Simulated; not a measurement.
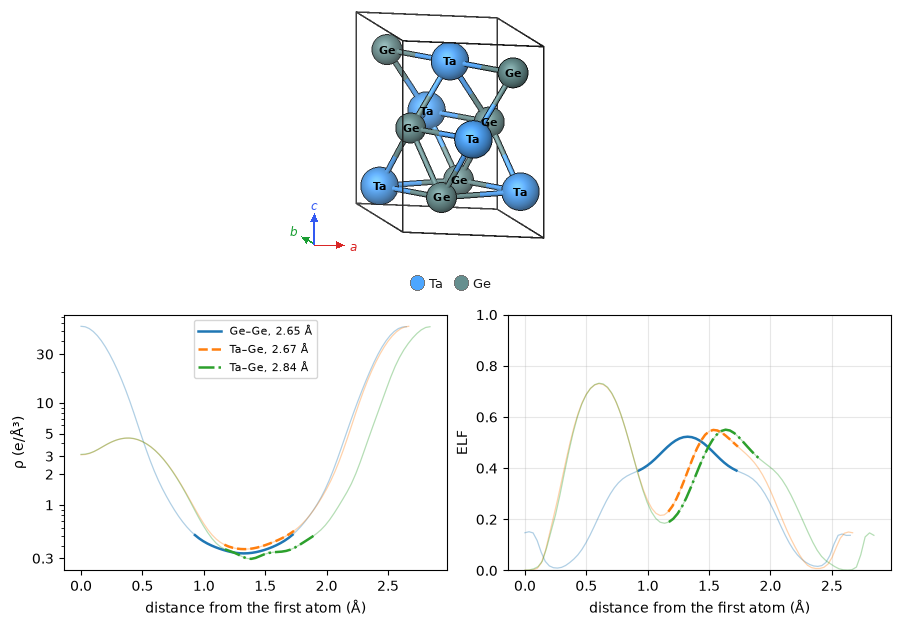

TaGe2. Valence charge density (pseudo) and electron localisation function along straight lines between neighbouring atoms. Thin, pale parts lie inside the atomic spheres. The structure is drawn too.

Space group P6₂22; computed without spin polarisation.

Computed with DFT PBE+D3(BJ), scalar-relativistic, plane waves, PAW.

Core electrons are frozen (PAW), and the valence fields are smoothed inside the atomic spheres.

What can be read from the curves?

Answer. Ge–Ge (2.65 Å): the density is about 0.34 e/Å³ at the midpoint; the ELF reaches about 0.50 near the midpoint.
Ta–Ge (2.67 Å): ρ is about 0.37 e/Å³ halfway; the ELF is about 0.40 at the midpoint.
Ta–Ge (2.84 Å): ρ is about 0.3 e/Å³ halfway; the ELF is about 0.40 at the midpoint.

Time and hardware: a run of the PBE+D3(BJ) cell relaxation behind this (9 atoms in its input) took 23 s of wall time on 4 threads of AMD EPYC 9R45 (Zen 5), with a peak memory of 0.86 GiB. The host was shared, and the program was a development build.
